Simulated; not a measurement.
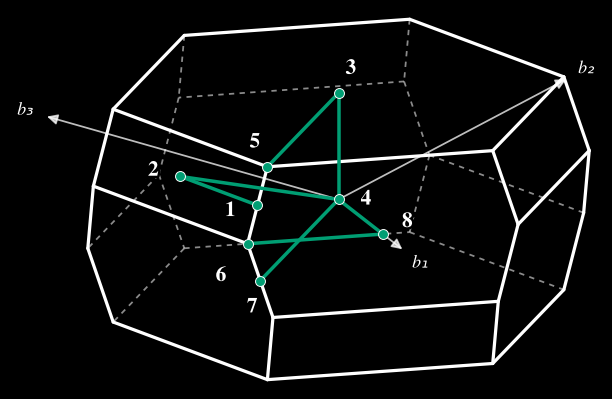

The first Brillouin zone of a rhombohedral lattice (hR; extended symbol hR1) is drawn with its special points numbered. Crystal: AlGaAs2, the input geometry of an electronic-structure calculation (not necessarily at equilibrium); the starting structure was generated, so it need not be a known form of this composition. Geometry calculated from the standardised cell; symmetry tolerance 0.002 Å.

a = 4.013 Å, b = 4.013 Å, c = 19.637 Å, α = 90.00°, β = 90.00°, γ = 120.00°.

Labels and path follow the convention of Hinuma et al. (2017), as computed by seekpath; the arrows show the directions of the reciprocal primitive vectors b₁, b₂, b₃, in which coordinates are given.

Which special point is each number?

| no. | label | coordinates |
| --- | --- | --- |
| 1 | S₂ | (0.656, 0, 0.344) |
| 2 | F | (1/2, 0, 1/2) |
| 3 | T | (1/2, 1/2, 1/2) |
| 4 | Γ | (0, 0, 0) |
| 5 | H₂ | (0.812, 0.188, 1/2) |
| 6 | H₀ | (1/2, −0.188, 0.188) |
| 7 | S₀ | (0.344, −0.344, 0) |
| 8 | L | (1/2, 0, 0) |

Run time: the PBEsol dynamics run behind this (4 atoms in its input) took 89 s of wall time on 4 threads (processor not recorded). Launch command: `dft run input.yaml --threads 4 --pin off --max-ram 3686MiB --backend cpu --events-out ev --progress --plain --runs-dir out`. The program was a development build.
